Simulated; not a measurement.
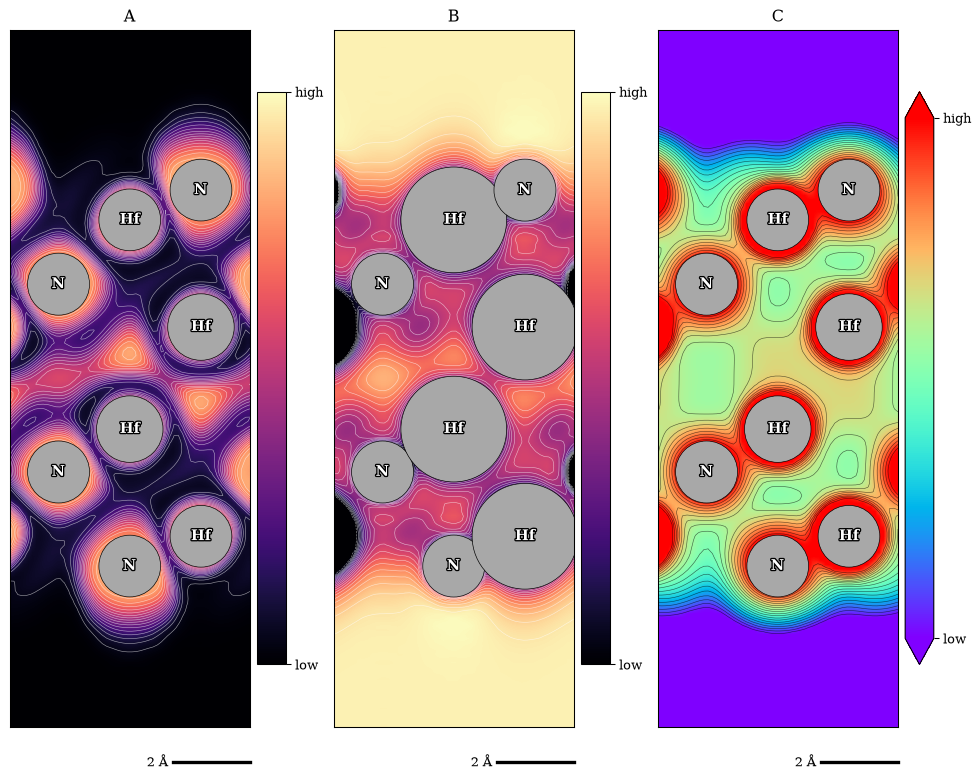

HfN (slab): 3 fields on the (110) plane of the calculation cell, a cut from vacuum to vacuum, with unlabelled colour scales. Grey discs cover the atomic cores.

These are results of DFT PBE, scalar-relativistic, plane waves, PAW, not measurements.

Q: Which field does each panel show? The fields are: electron localisation function, electrostatic potential energy of an electron and valence pseudo-density.

A: Panel A: electron localisation function. Panel B: electrostatic potential energy of an electron (low next to the atoms, rising into the space between them). Panel C: valence pseudo-density.

The PBE relaxation behind this (8 atoms in its input) needed 1.9 min on one thread of AMD EPYC 9R45 (Zen 5), with a peak memory of 0.66 GiB. The host was shared, so the time is rough. The program was a development build.
